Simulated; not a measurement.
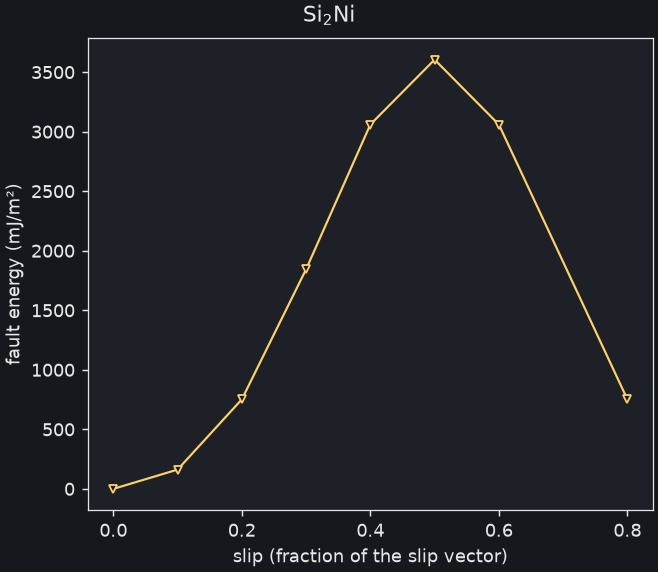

The figure shows the fault energy against slip for Si₂Ni, space group Fm-3m (No. 225).

The given structure:
```yaml
crystal:
  lattice:
    - [5.44683, 0.00000, 0.00000]
    - [0.00000, 2.72341, -2.72341]
    - [2.72341, 8.17024, 5.44683]
  atoms:
    - { symbol: Si, position: [0.15000, 0.90000, 0.10000] }
    - { symbol: Si, position: [0.55000, 0.30000, 0.30000] }
    - { symbol: Si, position: [0.95000, 0.70000, 0.50000] }
    - { symbol: Si, position: [0.35000, 0.10000, 0.70000] }
    - { symbol: Si, position: [0.75000, 0.50000, 0.90000] }
    - { symbol: Si, position: [0.45000, 0.70000, 0.50000] }
    - { symbol: Si, position: [0.85000, 0.10000, 0.70000] }
    - { symbol: Si, position: [0.25000, 0.50000, 0.90000] }
    - { symbol: Si, position: [0.65000, 0.90000, 0.10000] }
    - { symbol: Si, position: [0.05000, 0.30000, 0.30000] }
    - { symbol: Ni, position: [0.20000, 0.20000, 0.50000] }
    - { symbol: Ni, position: [0.60000, 0.60000, 0.70000] }
    - { symbol: Ni, position: [0.00000, 0.00000, 0.90000] }
    - { symbol: Ni, position: [0.40000, 0.40000, 0.10000] }
    - { symbol: Ni, position: [0.80000, 0.80000, 0.30000] }
```

Computed with an electronic-structure code: rigid slide of a crystal across a plane by tilting cell vector c, one fault a cell, unrelaxed, by plane-wave density functional theory with PAW datasets, free energies less that of the undisturbed cell; scalar-relativistic. Level: PBE, no spin polarisation.

- wave cutoff: 420 eV
- k mesh: 9×12×5
- occupations: Gaussian
- smearing width: 0.15 eV
- k shift: (0, 0, 0) (mesh steps)
- start: relaxed
- height of the cut: 0 (fraction of cell vector c)
- slip vector: (0, 1) (multiples of cell vectors a and b)

The points at slip 0.6 and 0.8 follow from computed ones by symmetry.

From this curve and the settings, what does the calculation give for the shear traction at the same points?

The shear traction goes from 0.02 GPa at slip 0.0 to −22.16 GPa at 0.8, not monotonically, with a high of 32.99 GPa at 0.3 and a low of −26.24 GPa at 0.6.

```tsv
slip (fraction of the slip vector)	shear traction (GPa)
0.0	0.02
0.1	8.99
0.2	22.16
0.3	32.99
0.4	26.24
0.5	0.01
0.6	-26.24
0.8	-22.16
```

Note: no spin polarisation, a magnetic state may lie lower.

Time and hardware: 6 of the runs behind this (PBE single point; inputs of 15 atoms) took 2.5 to 3.3 min of wall time each (median 2.7 min), on 2 threads of Arm Neoverse V1. Launch command: `dft run input.yaml --threads 2 --pin off --max-ram 5120MiB --backend cpu --events-out ev --progress --plain --runs-dir out`. The hosts were shared, and the program was a development build.
